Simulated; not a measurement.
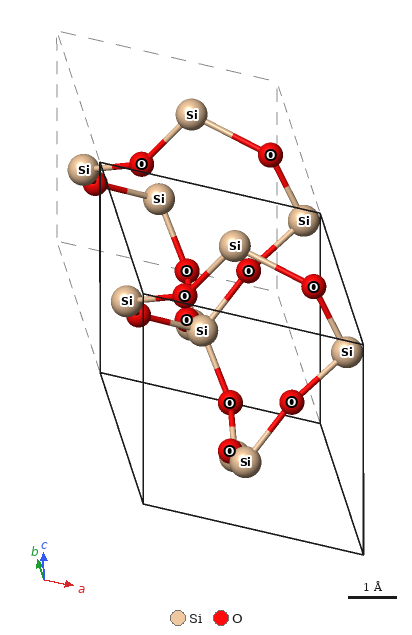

Structure drawing (ball-and-stick), viewed from a general direction. Solid lines give the simulation cell, repeated here 1×2×1 times.

The input file of the run:
```yaml
crystal:
  lattice:
    - [4.9752980386, -0.0444913643, -0.0490156783]
    - [-2.526179671, 4.2479247234, 0.0053470739]
    - [-0.0539172926, -0.0243374615, 5.4172819879]
  atoms:
    - { symbol: Si, position: [0.4599424775, -0.0226554275, 0.3247933481] }
    - { symbol: Si, position: [0.0214857149, 0.4894649679, 0.6632164752] }
    - { symbol: Si, position: [0.5226430981, 0.5425943535, 0.0143917778] }
    - { symbol: O, position: [0.4462270929, 0.2566709358, 0.1990960206] }
    - { symbol: O, position: [0.706846407, 0.1616362327, 0.5541973296] }
    - { symbol: O, position: [0.8825535863, 0.5490120673, 0.9045568737] }
    - { symbol: O, position: [0.274380908, 0.4339922649, 0.7856826762] }
    - { symbol: O, position: [0.1258854355, 0.7516047619, 0.4599880076] }
    - { symbol: O, position: [0.5600352798, 0.8376798434, 0.0940774912] }
basis:
  ecutwfc: 500
kpoints:
  mp_grid: { grid: [6, 6, 4] }
hamiltonian:
  xc: r2scan
scf:
  occupations: { method: gaussian, width: 0.05 }
output:
  forces: true
  stress: true
  eigenvalues: true
```
Run as:
```sh
dft run input.yaml --threads 2 --pin off --max-ram 5120MiB --backend cpu --events-out ev --progress --plain --runs-dir out
```

Electronic-structure method: unnamed code, DFT r2SCAN, scalar-relativistic, plane waves, PAW. Parameters: 500 eV cutoff, k-mesh 6×6×4, Gaussian smearing of 0.05 eV, no spin polarisation.

### Does it come out as a metal, or with a gap?

An insulator at this level, with a gap of 5.35 eV on the k-mesh (the true edges may lie between mesh points, so the gap can be somewhat smaller).

### State the hydrostatic pressure.

The computed pressure is 7.4 GPa (compressed: it would expand). The stress isn't hydrostatic: its largest component is 18.0 GPa.

The structure comes from a structure as deposited in the Crystallography Open Database. The cell was then strained or its atoms displaced on purpose. It was run through an electronic-structure code as a DFT input.

At this level of theory the run's own cell isn't at rest (compressed, at 7 GPa and forces up to 13.2 eV/Å), so its distances can differ from those at equilibrium, the more so the softer the solid.

Timing: the r2SCAN single point behind this (9 atoms in its input) needed 28 s (wall time) on 2 threads of Intel Xeon at 2.7 GHz, with a peak memory of 0.73 GiB. The host was shared, so the time is rough. The program was a development build.
